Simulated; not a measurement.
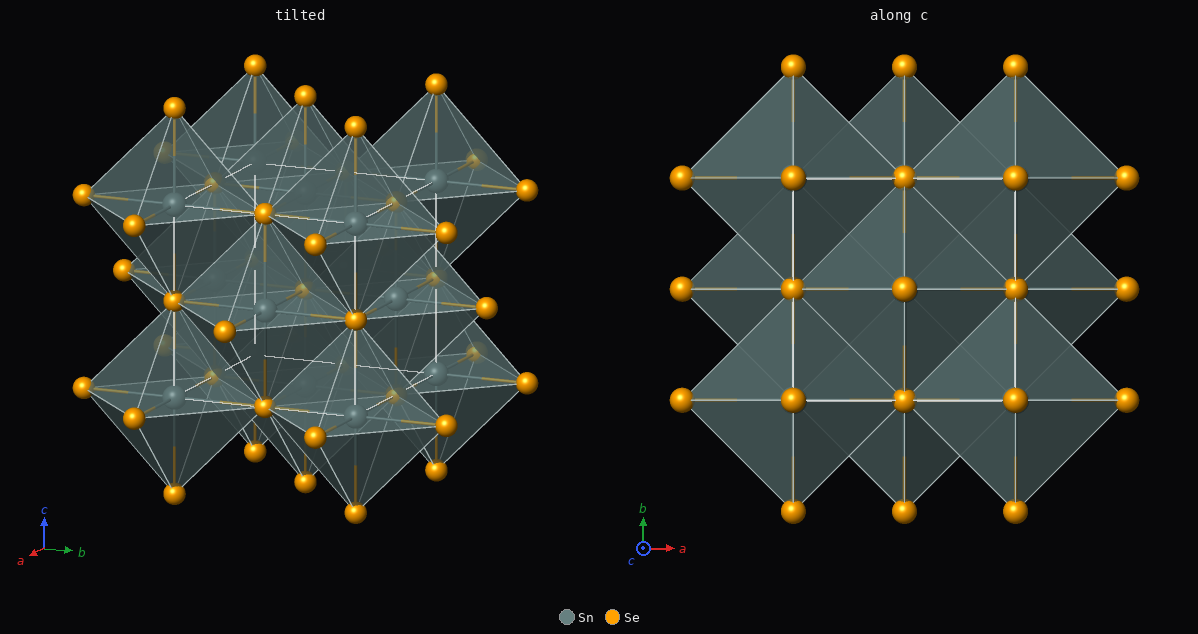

We look at a polyhedral model of the crystal slightly off an axis and along the c axis. The edges of the conventional unit cell are marked. A few atoms beyond the faces are included. Cell: a = 6.061 Å, b = 6.061 Å, c = 6.061 Å, α = 90.00°, β = 90.00°, γ = 90.00°.

The structure is one of SnSe. The symmetry is that of Fm-3m (No. 225), on a face-centred cubic lattice. Its structure type: rock salt (NaCl type). Counting shared atoms by their share gives 4 Sn, 4 Se, or 8 atoms. The polyhedra are SnSe6 octahedra; they share corners and edges. Around each Sn lie six Se in an octahedral arrangement at about 3.0 Å. The coordination shell of Se holds six Sn in an octahedral arrangement at about 3.0 Å. The bonds build a three-dimensional framework.

Origin of the cell: a structure as deposited in the Crystallography Open Database. The cell was then set to another volume. An electronic-structure calculation with the program was run on it.

Timing: a run of the PBE single point behind this (2 atoms in its input) took 0.88 s on 4 threads of Arm Neoverse V2, with a peak memory of 0.37 GiB. The host was shared, so the time is rough. The program was a development build.
